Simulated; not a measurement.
# Ta$_{8}$O$_{19}$ (cell with a defect): what the fields show

```
CELL_PARAMETERS angstrom
-7.67876 0.00000 0.05478
0.00000 7.71965 0.00000
1.86453 -3.85982 -6.51732
ATOMIC_POSITIONS crystal
Ta 0.17678 0.59873 0.20454
Ta 0.17678 0.10581 0.20454
Ta 0.67690 0.60519 0.20819
Ta 0.67690 0.10300 0.20819
Ta 0.32286 0.39387 0.78901
Ta 0.32286 0.89514 0.78901
Ta 0.82184 0.39653 0.79217
Ta 0.82184 0.89564 0.79217
O 0.18231 0.35747 0.21494
O 0.67655 0.84965 0.19929
O 0.67085 0.34946 0.19893
O 0.32004 0.15444 0.80888
O 0.31968 0.63365 0.76731
O 0.83390 0.15451 0.80903
O 0.82156 0.64979 0.79957
O 0.40449 0.05192 0.13002
O 0.40449 0.57810 0.13002
O 0.91241 0.06166 0.13651
O 0.91241 0.57485 0.13651
O 0.09470 0.92906 0.87613
O 0.09470 0.44707 0.87613
O 0.59141 0.93685 0.87074
O 0.59141 0.43389 0.87074
O 0.24985 0.22218 0.49222
O 0.24985 0.77004 0.49222
O 0.74895 0.24856 0.50104
O 0.74895 0.75248 0.50104
```

The calculation used DFT PBEsol, scalar-relativistic, plane waves, PAW.

Core electrons are frozen (PAW), and the valence fields are smoothed inside the atomic spheres.

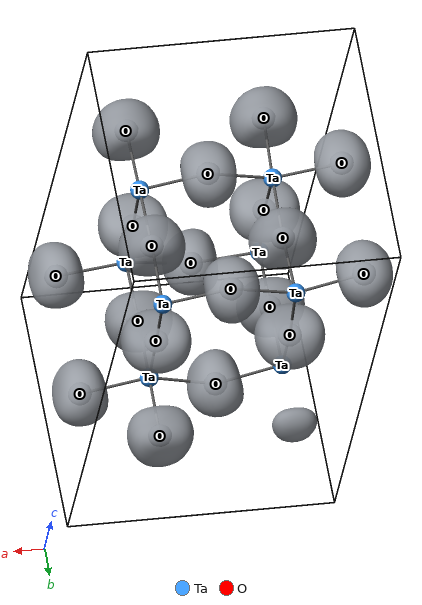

Figure 1. Isosurface of the electron localisation function at 0.65 (grey), seen at an oblique angle. Core shells and regions of very low density are left out. Sticks mark near contacts.

> What do the ELF domains correspond to?

The surface consists of 19 regions wrapped around O (the valence shell of each) and one pocket between the atoms, centred on no nucleus (multi-centre or interstitial), counted in one cell of 27 atoms. Any copies at cell faces, edges or corners count once. Along the contacts the grid gives the following. Ta–O (1.88 Å): the ELF peaks at about 0.80 in the valence shell of O, 0.6 Å from its nucleus, and drops to about 0.25 between the two atoms (no localised pair shows between them). Ta–O (1.93 Å): the ELF peaks at about 0.85 in the valence shell of O, 0.6 Å from its nucleus, and drops to about 0.25 between the two atoms; no localised pair shows between them.

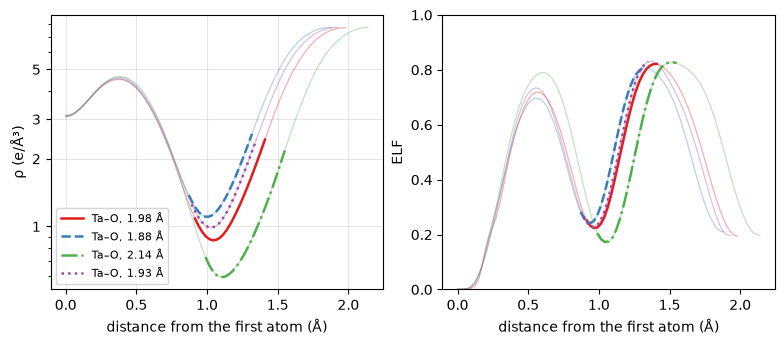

Figure 2. Valence charge density (pseudo) and ELF along straight lines between neighbouring atoms. Thin, pale parts lie inside the atomic spheres.

> Compare the contacts.

Ta–O (1.98 Å): ρ at the midpoint is about 0.91 e/Å³; the ELF peaks at about 0.80 in the valence shell of O, 0.6 Å from its nucleus, and drops to about 0.20 between the two atoms (no shared electron pair shows on this line).
Ta–O (1.88 Å): the density is about 1.2 e/Å³ at the midpoint; the ELF peaks at about 0.80 in the valence shell of O, 0.6 Å from its nucleus, and drops to about 0.25 between the two atoms: no shared electron pair shows on this line.
Ta–O (2.14 Å): ρ at the midpoint is about 0.61 e/Å³; the ELF peaks at about 0.85 in the valence shell of O, 0.6 Å from its nucleus, and drops to about 0.15 between the two atoms; no localised pair shows between them.
Ta–O (1.93 Å): ρ is about 1 e/Å³ halfway; the ELF peaks at about 0.85 in the valence shell of O, 0.6 Å from its nucleus, and drops to about 0.25 between the two atoms (no localised pair shows between them).

> Does the calculation give a band gap?

It has no gap at the Fermi level at this level of theory.

The PBEsol relaxation behind this (27 atoms in its input) took 39 s (wall time) on 4 threads of Arm Neoverse V2, with a peak memory of 1.4 GiB. Launch command: `dft run input.yaml --threads 4 --pin off --max-ram 10240MiB --backend cpu --events-out ev --progress --plain --runs-dir out`. The host was shared with other jobs. The program was a development build.
